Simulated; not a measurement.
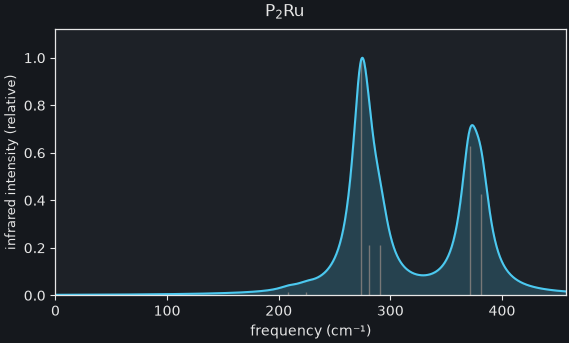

Calculation: perturbation theory at the zone centre of a relaxed insulator, optical modes (intensities summed over a level), dielectric tensors and Born charges, a negative frequency is imaginary, spin-unpolarised plane waves. Level: PBEsol.

- periodic directions: 3
- potentials: PAW
- wave cutoff: 420 eV
- k mesh: 4×4×8

The given structure:
```
P Ru
1.0
     5.10360    0.00000    0.00000
     0.00000    5.86877    0.00000
     0.00000    0.00000    2.86156
P Ru
4 2
Direct
  0.33745 0.87180 0.50000
  0.66255 0.12820 0.50000
  0.16255 0.37180 0.00000
  0.83745 0.62820 0.00000
  0.50000 0.50000 0.50000
  0.00000 0.00000 0.00000
```

Caption: Infrared spectrum of the zone-centre phonons for P₂Ru, space group Pnnm (No. 58). Lines are broadened by Lorentzians of 20 cm⁻¹ full width; the spectrum is scaled to its strongest line. These are zero-field (TO) frequencies; inactive modes don't show.

The strongest infrared line is at 273.9 cm⁻¹, followed by 371.2 (63 % of it), 381.4 (42 % of it) and 290.9 (21 % of it).

Note: response not fully shown to be converged on the k mesh.

Input file:
```
crystal:
  lattice:
    - [5.1035995161, 0.0, 0.0]
    - [0.0, 5.8687655585, 0.0]
    - [0.0, 0.0, 2.8615591388]
  atoms:
    - { symbol: P, position: [0.3374545886, 0.8718022325, 0.5] }
    - { symbol: P, position: [0.6625454114, 0.1281977675, 0.5] }
    - { symbol: P, position: [0.1625454114, 0.3718022325, 0.0] }
    - { symbol: P, position: [0.8374545886, 0.6281977675, 0.0] }
    - { symbol: Ru, position: [0.5, 0.5, 0.5] }
    - { symbol: Ru, position: [0.0, 0.0, 0.0] }
kpoints:
  mp_grid: { grid: [4, 4, 8] }
hamiltonian:
  xc: pbesol
scf:
  occupations: { method: fixed }
phonons:
  method: dfpt
  dielectric: true
  qpoints: [[0, 0, 0]]
  rigid_motions: translations
```

Run as:
```bash
dft run input.yaml --threads 2 --pin off --max-ram 29491MiB --backend cpu --events-out ev --progress --plain --runs-dir out
```

Timing: the PBEsol phonon run behind this needed 2.1 min of wall time on 2 threads of AMD EPYC 7R13 (Zen 3), with a peak memory of 1.4 GiB. The host was shared, and the program was a development build.
